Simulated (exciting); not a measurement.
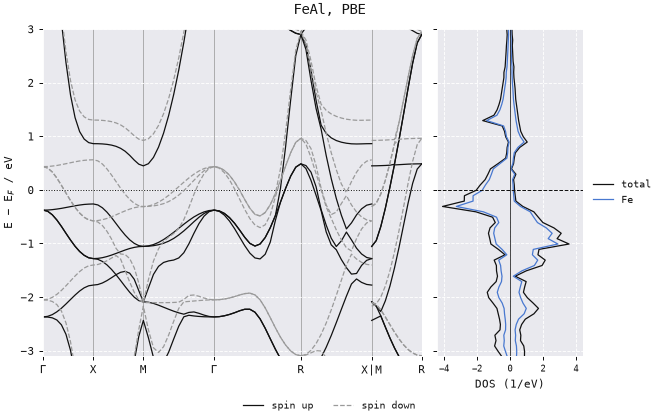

Band structure and density of states. Energies are counted from the Fermi level. The partial curves are projected inside the muffin-tin spheres; the rest of the total lies in parts that aren't drawn and between the spheres. Spin-down states are drawn negative.

Input of the run:

```xml
<input>
  <title>AlFe</title>
  <structure speciespath="./" tshift="false">
    <crystal scale="1">
      <basevect>5.499103022661 0.000000000000 0.000000000000</basevect>
      <basevect>0.000000000000 5.499103022661 0.000000000000</basevect>
      <basevect>0.000000000000 0.000000000000 5.499103022661</basevect>
    </crystal>
    <species speciesfile="Fe.xml" rmt="2">
      <atom coord="0.500000000000 0.500000000000 0.500000000000" bfcmt="0 0 -8"/>
    </species>
    <species speciesfile="Al.xml" rmt="2">
      <atom coord="0.000000000000 0.000000000000 0.000000000000" bfcmt="0 0 0"/>
    </species>
  </structure>
  <groundstate do="fromscratch" ngridk="9 9 9" rgkmax="9" gmaxvr="14" lmaxapw="10" lmaxmat="10" lmaxvr="8" xctype="GGA_PBE" stype="Fermi Dirac" swidth="0.00183747" nempty="24" ValenceRelativity="iora*" epsengy="1e-05" epspot="1e-05" maxscl="90" outputlevel="normal">
    <spin reducebf="0.5"/>
  </groundstate>
  <properties>
    <bandstructure>
      <plot1d>
        <path steps="80">
          <point coord="0 0 0" label="G"/>
          <point coord="0 0.5 0" label="X"/>
          <point coord="0.5 0.5 0" label="M"/>
          <point coord="0 0 0" label="G"/>
          <point coord="0.5 0.5 0.5" label="R"/>
          <point coord="0 0.5 0" label="X" breakafter="true"/>
          <point coord="0.5 0.5 0" label="M"/>
          <point coord="0.5 0.5 0.5" label="R"/>
        </path>
      </plot1d>
    </bandstructure>
    <dos nwdos="300" winddos="-0.6 0.5" inttype="tetra" ngrdos="100" nsmdos="0" lmirep="true"/>
  </properties>
</input>
```

System: CsCl-type FeAl, space group Pm-3m, 2 atoms in the cell.

Method: PBE, all-electron LAPW+lo, shipped species files, valence relativity iora*, collinear spin, ferromagnetic start, no spin-orbit coupling, 9×9×9 k mesh, Fermi-Dirac smearing of 0.05 eV (exciting).

Does this material conduct, going by its bands?

Answer. A metal: bands cross the Fermi level along this path.

Which levels at Γ lie nearest to the Fermi level?

Answer. At Γ the nearest levels lie 0.38 eV below and 0.43 eV above the Fermi level.

The run ends ferromagnetic, with 0.65 μB a cell. The magnetic state is the one that this start led to; another may lie lower. Bands are joined in order of energy, so crossings between the computed points show as kinks or gaps.

The PBE band structure behind this (2 atoms in its input) took 2.6 min on one thread of Arm Neoverse V2. Launch command: `OMP_NUM_THREADS=1 exciting_smp`. The host was shared with other jobs.
